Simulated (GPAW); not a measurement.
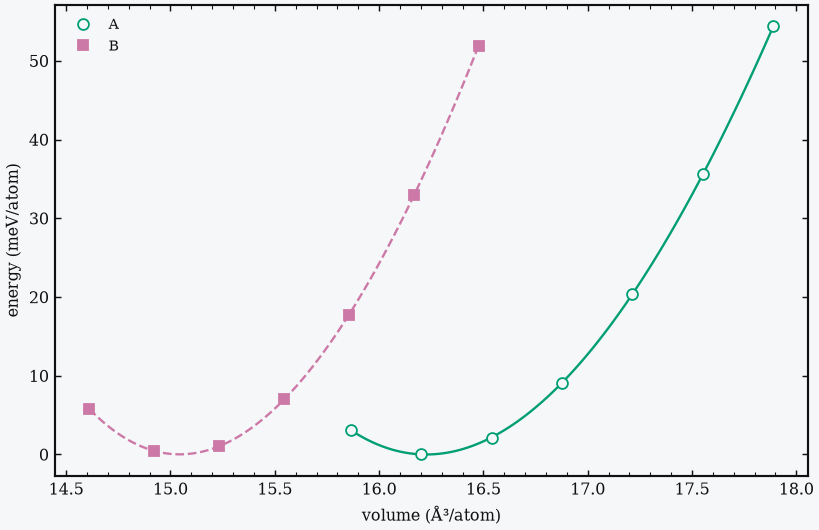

The figure compares two calculations of the energy against volume, each curve from its own zero. The first is for Ti₃Si, space group Fm-3m (No. 225).

The cell holds 4 atoms.

How it was computed, with GPAW 26.7.0: PAW DFT in plane waves, on a grid or in atomic orbitals, no spin polarisation; energies at scaled volumes of the given cell, shape and fractions fixed, counted from the fit's minimum, third-order Birch-Murnaghan fit. Level: PBEsol.

k mesh 7×7×7; occupations Fermi–Dirac; smearing width 0.05 eV; potentials PAW data sets made by gpaw setup for the functional; wave cutoff 600 eV; program settings basis pw.

In the second, Si is replaced by Al on all its sites, which gives Ti₃Al in the same structure.

Which of A and B is the second calculation, and what did the change do?

Answer. A. The equilibrium volume rises from 15.04 to 16.23 Å³/atom (+7.9 %) and the bulk modulus falls from 142 to 119 GPa (−16 %).

V0 and the bulk modulus come from third-order Birch–Murnaghan fits.

Of two timed runs behind this (PBEsol equation of state; inputs of 4 atoms), the shorter took 4 min of wall time and the longer 5.2 min, on one thread of Arm Neoverse V2. The hosts were shared with other jobs, which can slow a run.
